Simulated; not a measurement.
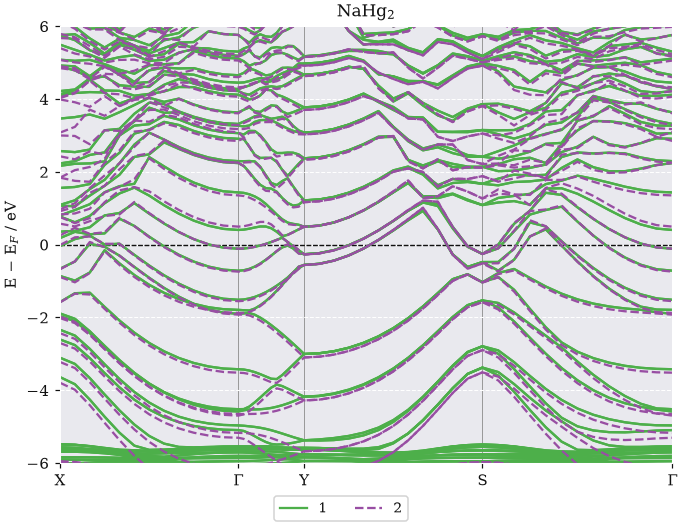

Band structures of a (110) slab cut from NaHg2 (P6/mmm), ended by NaHg₂ planes, 12 atoms in the cell, by two methods on the same cell. Each is counted from its own Fermi level.

Which curve is which? The methods: PBE+SOC, PBE.

1 is PBE+SOC; 2 is PBE. PBE+SOC gives a metal and PBE gives a metal. Spin-orbit coupling splits levels that are degenerate without it.

Settings. PBE+SOC: DFT PBE, spin-orbit coupling, plane waves, PAW, 10×4×1 k mesh, 420 eV cutoff, Gaussian smearing of 0.1 eV. PBE: DFT PBE, scalar-relativistic, plane waves, PAW, no spin polarisation, 10×4×1 k mesh, 420 eV cutoff, Gaussian smearing of 0.1 eV.

Time and hardware: of two timed runs behind this, the shorter took 1.8 min of wall time and the longer 15 min, on 4 threads of Intel Xeon Platinum 8375C (Ice Lake). Shared hosts; development build.
